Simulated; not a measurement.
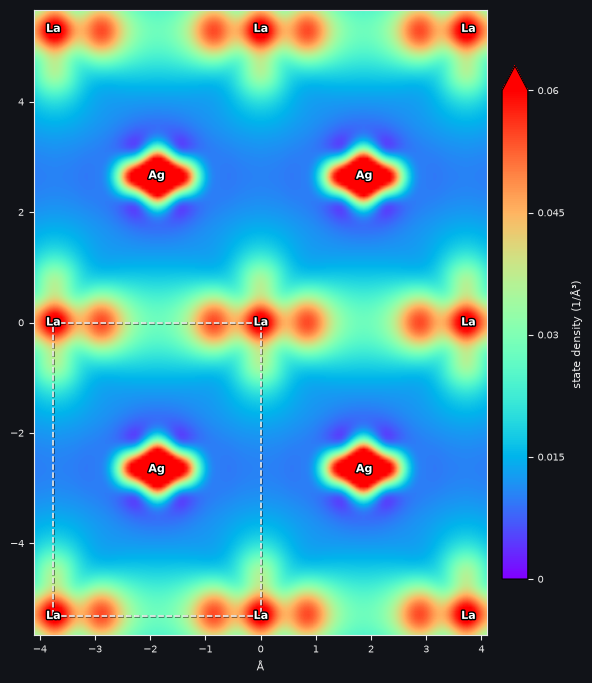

The picture shows: LaAg. Density of the Kohn–Sham states from −0.25 to +0.25 eV about the Fermi level (the states at the Fermi level), scaled to one electron a cell: a map on the (101̄) plane of the conventional cell.

Space group Pm-3m; the calculation finds a residual pressure of about 3 GPa at this fixed cell.

Method: DFT PBE, scalar-relativistic, plane waves, PAW.

In a PAW calculation such maps are meaningful between the atoms, not at the nuclei.

Input

```
crystal:
  lattice:
    - [3.76, 0.0, 0.0]
    - [0.0, 3.76, 0.0]
    - [0.0, 0.0, 3.76]
  atoms:
    - { symbol: La, position: [0.5, 0.5, 0.5] }
    - { symbol: Ag, position: [0.0, 0.0, 0.0] }
basis:
  ecutwfc: 420
  fft_grid_basis: typed
kpoints:
  mp_grid: { grid: [10, 10, 10] }
hamiltonian:
  xc: pbe
scf:
  occupations: { method: gaussian, width: 0.05 }
  n_extra_bands: 6
output:
  forces: true
  stress: false
  eigenvalues: true
  bader: false
  write_density: false
  volumetric_format: npy
  band_densities:
    - { e_range: [-0.25, 0.25] }
    - { e_range: [-1.2, 0.0] }
    - { e_range: [-5.36, -3.56] }
    - { e_range: [-3.56, -1.78] }
    - { e_range: [-17.25, -16.25] }
  dos:
    e_range: [-30, 8]
    de: 0.02
    method: { smearing: { sigma: 0.03, scheme: gaussian } }
    projected: { site_lists: { Ag: [Ag], La: [La] } }
checkpoint:
  read: start.run
  write: ck
  compress: false
  write_wavefunctions: false
  write_every: 100000
```

Run with:

```sh
dft run input.yaml --threads 1 --pin off --max-ram 2560MiB --backend cpu --events-out ev --progress --plain --runs-dir out
```

The picture shows the conventional cell (a = 3.76 Å, b = 3.76 Å, c = 3.76 Å, α = 90.00°, β = 90.00°, γ = 90.00°).

Question: What is the character of these states?

Answer: Projected on a minimal set of atomic orbitals (Löwdin), they are La 5d (80 %). In space (atomic cells sized by Bader volumes) the density divides as La about 60 % and Ag about 40 %. The two measures disagree here: the projection uses a minimal set of atomic orbitals, while the spatial cells share out diffuse density by volume.

The run took 3.7 s on 1 thread of Intel(R) Xeon(R) Platinum 8259CL CPU @ 2.50GHz (Skylake/Cascade Lake), with other jobs on the host, peak memory 0.42 GiB.
